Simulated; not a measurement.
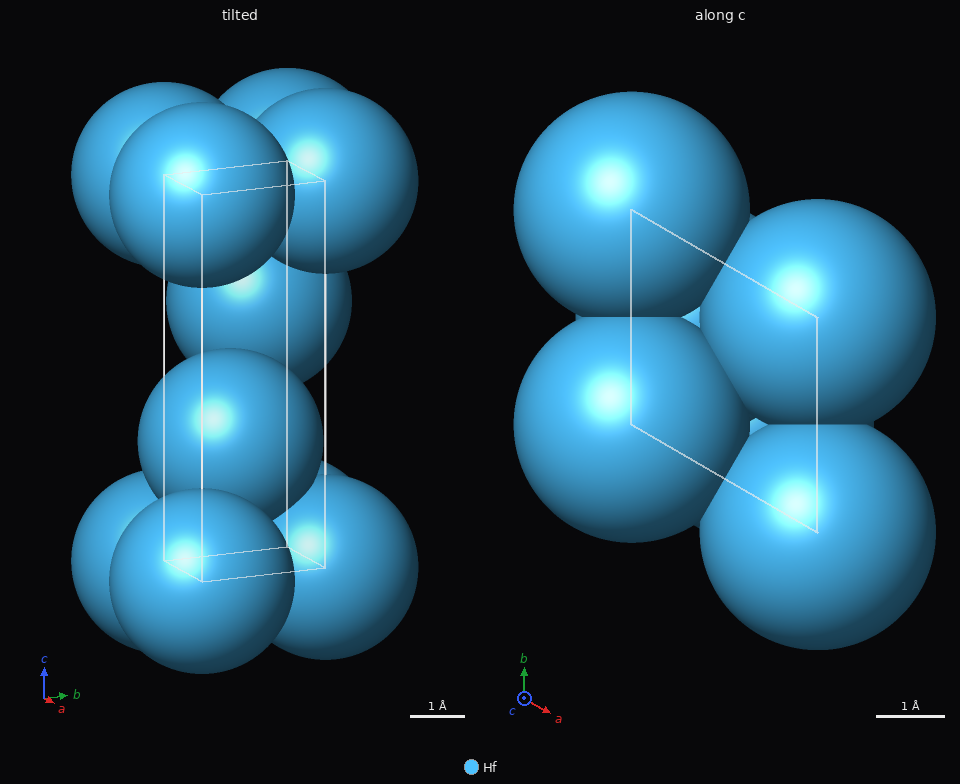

Shown here is a space-filling view of the crystal, taken slightly off an axis and along the c axis. The conventional unit cell is drawn as a box.

The element is hafnium. It belongs to space group R-3m (No. 166) and has a rhombohedral (trigonal R) lattice. The cell holds three atoms. The neighbours of Hf are twelve Hf in a cuboctahedral arrangement at about 3.1 to 3.2 Å.

It goes back to a structure as deposited in the Crystallography Open Database. The cell was then strained or its atoms displaced on purpose. It was the input of a calculation with the program.

Run time: the PBEsol single point behind this took 35 s on one thread (processor not recorded). The program was a development build.
